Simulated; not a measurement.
# A series of single points on Ta2O5

System: Ta2O5 (7 atoms in the cell).
Method: DFT r2SCAN, scalar-relativistic, plane waves, PAW, no spin polarisation.

The 7 runs differ only in the geometry, by a strain of the cell at fixed fractional positions. Against run 4, the strain is εxx = −0.86 η and εyy = η. The structure derives from a Materials Project entry.

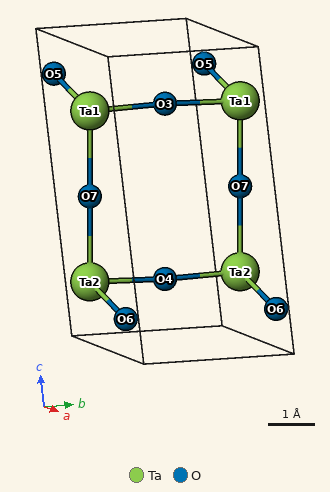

Figure 1. The structure of run 4 (ball-and-stick view of the cell of the calculation, seen slightly off an axis; atoms are numbered from 1 in the order of the input). An atom can appear more than once, as a periodic image.

## Input of run 4
```yaml
crystal:
  lattice:
    - [4.1256006813, 0.0, -0.0303382683]
    - [0.0, 3.5685668512, 0.0]
    - [-2.0089410041, 0.0, 6.5321540258]
  atoms:
    - { symbol: Ta, position: [0.6456676911, 0.0, 0.7914242754] }
    - { symbol: Ta, position: [0.3543323089, 0.0, 0.2085757246] }
    - { symbol: O, position: [0.649294137, 0.5, 0.7988981684] }
    - { symbol: O, position: [0.350705863, 0.5, 0.2011018316] }
    - { symbol: O, position: [0.1850583496, 0.0, 0.8702266127] }
    - { symbol: O, position: [0.8149416504, 0.0, 0.1297733873] }
    - { symbol: O, position: [0.5, 0.0, 0.5] }
basis:
  ecutwfc: 500
kpoints:
  mp_grid: { grid: [6, 6, 4] }
hamiltonian:
  xc: r2scan
scf:
  occupations: { method: gaussian, width: 0.05 }
output:
  forces: true
  stress: true
  eigenvalues: true
```

Command:
```bash
dft run input.yaml --threads 2 --pin off --max-ram 5120MiB --backend cpu --events-out ev --progress --plain --runs-dir out
```

Run 2 differs from it as follows:
```diff
-    - [4.1256006813, 0.0, -0.0303382683]
-    - [0.0, 3.5685668512, 0.0]
-    - [-2.0089410041, 0.0, 6.5321540258]
+    - [4.3412832471, 0.0, -0.0303382683]
+    - [0.0, 3.351752303, 0.0]
+    - [-2.113966571, 0.0, 6.5321540258]
```

## Results, with one run withheld

| run | strain parameter η (%) | free energy per atom, from the lowest run given (meV) | pressure (GPa) | gap on the mesh (eV) |
| --- | --- | --- | --- | --- |
| 1 | −8.1081 | 1400.19 | 55.99 | 2.21 |
| 2 | −6.0757 | ? | ? | ? |
| 3 | −4.0541 | 684.14 | 32.34 | 2.79 |
| 4 | 0.0000 | 240.74 | 15.75 | 2.85 |
| 5 | 4.0541 | 4.30 | 5.25 | 2.77 |
| 6 | 12.1622 | 0.00 | −0.50 | 2.60 |
| 7 | 16.2162 | 205.25 | 3.66 | 2.27 |

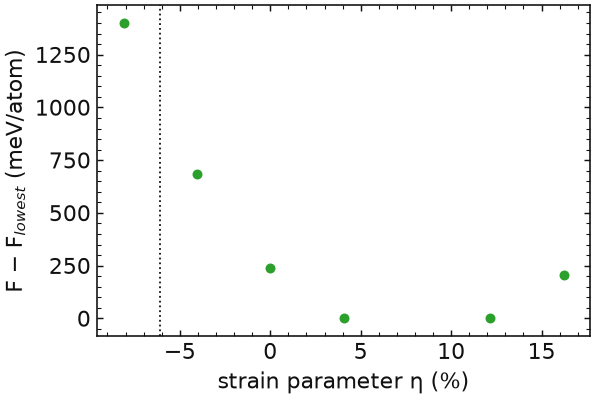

Figure 2. Free energy per atom of the runs given; the dotted line marks run 2.

Fit the runs given and predict run 2.

A cubic polynomial in the coordinate, fitted to the 6 runs given, misses them by at most 10.66 meV per atom. With x = η − 3.3784, it reads F = 22.251 − 44.266 x + 5.6008 x² − 0.083148 x³ (meV per atom). At run 2 it gives 1011.61 meV per atom, and the run itself gives 1002.14. The fit has its minimum at η = 7.7571 %. The fit misses that run by 9.47 meV per atom. The gap on the mesh lies between 2.21 eV (run 1) and 2.85 eV (run 4); run 2 has 2.54 eV. These are gaps of this functional on this mesh, which can miss the band edges; they aren't the measured gap.

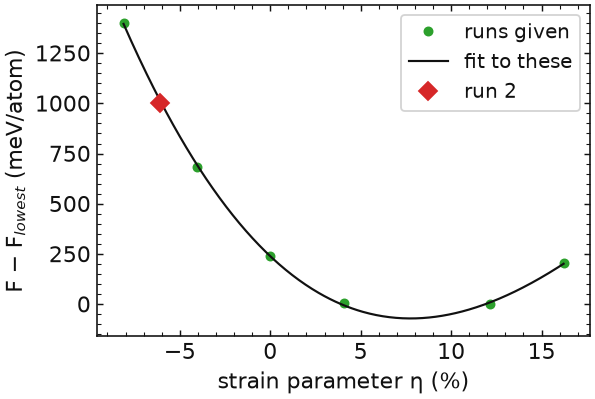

Figure 3. The fit and the withheld run.

## Output, shortened to warnings, some set-up lines, iterations and results (run 2)
```
Basis set: ecut = 500 eV, 2389 PW (Γ), exchange–correlation on 128×100×216 points (64 copies of the dense FFT grid, shifted against one another)
Symmetry: 4 space group operations
k-points: 56 of 144
Initial density: superposition of atomic densities (neutral atoms: chi_scale 0, normalization atom), corrected by the library's trained network
[...]
SCF iter   1: F=—  HF=-22732.500568 eV  |F-HF|=—  |Δ(HF+E_count)|=         —  Δρ=1.71e-2  dr2=2.71e-1  dr2_τ=8.94e-1  ethr=1.77e-3  ⟨swp⟩=6.5  Hψ=8522  notcnv=0  defer=1
SCF iter   2: F=—  HF=-22732.588967 eV  |F-HF|=—  |Δ(HF+E_count)|=   8.84e-2  Δρ=8.13e-3  dr2=2.40e-2  dr2_τ=1.39e-2  ethr=4.85e-4  ⟨swp⟩=2.0  Hψ=3771  notcnv=0  defer=109
SCF iter   3: F=—  HF=-22732.590448 eV  |F-HF|=—  |Δ(HF+E_count)|=   1.48e-3  Δρ=3.80e-3  dr2=7.13e-3  dr2_τ=9.49e-4  ethr=4.28e-5  ⟨swp⟩=2.2  Hψ=3037  notcnv=0  defer=53
SCF iter   4: F=—  HF=-22732.590834 eV  |F-HF|=—  |Δ(HF+E_count)|=   3.86e-4  Δρ=9.57e-4  dr2=6.27e-4  dr2_τ=1.75e-4  ethr=1.27e-5  ⟨swp⟩=2.6  Hψ=3242  notcnv=0  defer=53
SCF iter   5: F=—  HF=-22732.590838 eV  |F-HF|=—  |Δ(HF+E_count)|=   4.19e-6  Δρ=2.34e-4  dr2=4.97e-5  dr2_τ=4.01e-6  ethr=1.12e-6  ⟨swp⟩=2.0  Hψ=2915  notcnv=0  defer=53
SCF iter   6: F=—  HF=-22732.590868 eV  |F-HF|=—  |Δ(HF+E_count)|=   2.98e-5  Δρ=1.30e-4  dr2=1.46e-5  dr2_τ=1.79e-6  ethr=8.87e-8  ⟨swp⟩=2.0  Hψ=2885  notcnv=0  defer=53
SCF iter   7: F=—  HF=-22732.590868 eV  |F-HF|=—  |Δ(HF+E_count)|=   3.20e-7  Δρ=4.11e-5  dr2=1.54e-6  dr2_τ=1.77e-7  ethr=2.61e-8  ⟨swp⟩=2.0  Hψ=2814  notcnv=0  defer=53
SCF iter   8: F=—  HF=-22732.590868 eV  |F-HF|=—  |Δ(HF+E_count)|=   9.06e-7  Δρ=1.47e-5  dr2=2.58e-7  dr2_τ=1.68e-8  ethr=2.76e-9  ⟨swp⟩=2.0  Hψ=2946  notcnv=0  defer=53
SCF iter   9: F=-22732.590869 eV  HF=-22732.590869 eV  |F-HF|=2.21e-8  |Δ(HF+E_count)|=   1.77e-7  Δρ=3.60e-6  dr2=1.98e-8  dr2_τ=1.50e-9  ethr=1.79e-10  ⟨swp⟩=8.3  Hψ=7841  …
SCF 1 converged in 9 iterations: F = -22732.590869 eV  dr2 = 1.98e-8
SCF converged after 9 iterations
Free energy (F): -22732.590869 eV
Harris-Foulkes:  -22732.590869 eV  (|F-HF|=2.21e-8)
Internal energy: -22732.590869 eV  (E = F + TS)
E sigma→0 (E₀):  -22732.590869 eV
Fermi energy:    8.533753 eV
--- Per-component energies (eV) ---
  E_band       = -586.313768
  E_kinetic    = 1634.716320
  E_local      = -4637.121455  (includes V_loc(G=0)·N_el)
  E_nonlocal   = 273.798788
  E_hartree    = 1747.275523
  E_xc         = -777.491138
  E_vxc        = -974.562285  (∫ρ·V_xc dr)
  E_paw        = -17653.436490  (= ΣΔE_a)
  E_vpaw       = -434.396977  (= ΣTr[D̂ρ^β])
  E_aug_tail   = 0.005423  (compensation charges beyond the density's cutoff)
  E_vtau       = 56.691815  (kinetic-family band-sum trace: ∫τ·v_τ [+ j·A + Jᵃ·Aᵃ] dr)
  E_ewald      = -3318.665576
  E_core_change = -1.672265  (= ΣΔE_core)
  E_smearing   = -0.000000  (= −TS)
  E_closure    = -0.000000  (closes the sum)
  Σ components = -22732.590869   (vs F -22732.590869, Δ=0.00e0)
--- Forces (eV/Å), atoms counted from 1 ---
  atom   1  Ta     0.01932537     0.00000000     1.07987717
  atom   2  Ta    -0.01932537     0.00000000    -1.07987717
  atom   3  O      0.00332970     0.00000000     1.67384017
  atom   4  O     -0.00332970     0.00000000    -1.67384017
  atom   5  O      0.01726828     0.00000000    -0.30916358
  atom   6  O     -0.01726828     0.00000000     0.30916358
  atom   7  O      0.00000000     0.00000000     0.00000000
  max |Σ_I F_I| component: 3.47e-18 eV/Å
--- Stress (GPa, compression-positive) ---
      -34.395979       0.000000       0.097136
        0.000000     168.648975       0.000000
        0.097135       0.000000      -4.691243
  P = ⅓ Tr σ = 43.1873 GPa (431.873 kbar)
```

Notes: Spin–orbit coupling is left out, which matters for Ta.

Run times: 7 timed runs behind this (r2SCAN single point; inputs of 7 atoms) took 11 to 17 s of wall time each (median 12 s), on 2 threads of Intel Xeon Platinum 8259CL (Skylake/Cascade Lake). The hosts were shared, so the times are rough. The program was a development build.
